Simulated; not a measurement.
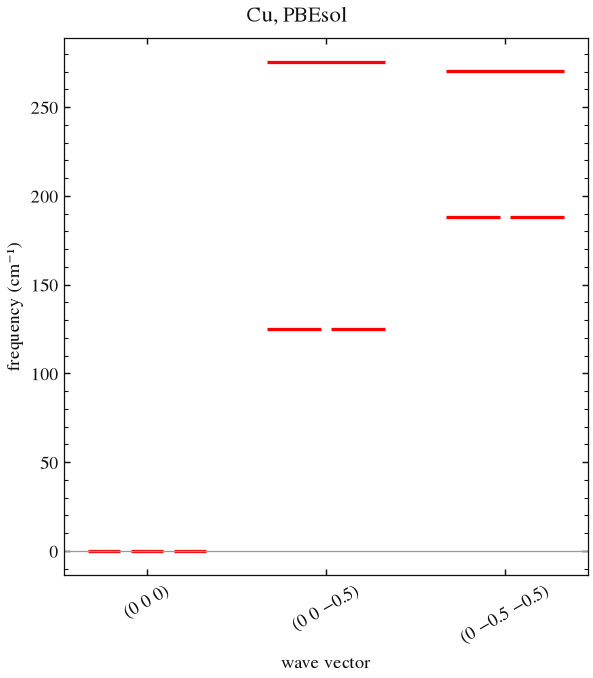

The picture above shows the phonon frequencies at several wave vectors (in fractions of the reciprocal vectors of the given cell) for Cu, space group Fm-3m (No. 225). Imaginary frequencies are drawn as negative.

The given structure:
```xyz
1
Lattice="0.0000 1.7701 1.7701 1.7701 0.0000 1.7701 1.7701 1.7701 0.0000" Properties=species:S:1:pos:R:3 pbc="T T T"
Cu    0.0000    0.0000    0.0000
```

Computed with an electronic-structure code: harmonic phonon frequencies at the irreducible points of a q mesh with atoms at rest in the given cell, q in fractions of the reciprocal cell vectors, no long-range term at q = 0, imaginary frequencies are negative, the first points where there are many; plane waves with PAW datasets. Level: PBEsol, no spin polarisation.

- wave cutoff: 420 eV
- k mesh: 20×20×20
- occupations: Fermi–Dirac
- smearing width: 0.15 eV
- volume relative to the relaxed cell: 0.98
- phonon method: linear response
- q mesh: 2×2×2

> What do the frequencies say about stability?

No frequency is imaginary, so the structure is stable to these displacements at the wave vectors computed.

> Where does the highest mode lie?

The highest mode among the wave vectors computed lies at 275.2 cm⁻¹, at (0 0 −0.5).

Caveats: metal sensitive to the k mesh.

The PBEsol phonon run behind this took 40 s of wall time on one thread of Intel Xeon 6975P-C (Granite Rapids), with a peak memory of 1.2 GiB. Launch command: `dft run input.yaml --threads 1 --pin off --max-ram 3072MiB --backend cpu --events-out ev --progress --plain --runs-dir out`. The host was shared with other jobs. The program was a development build.
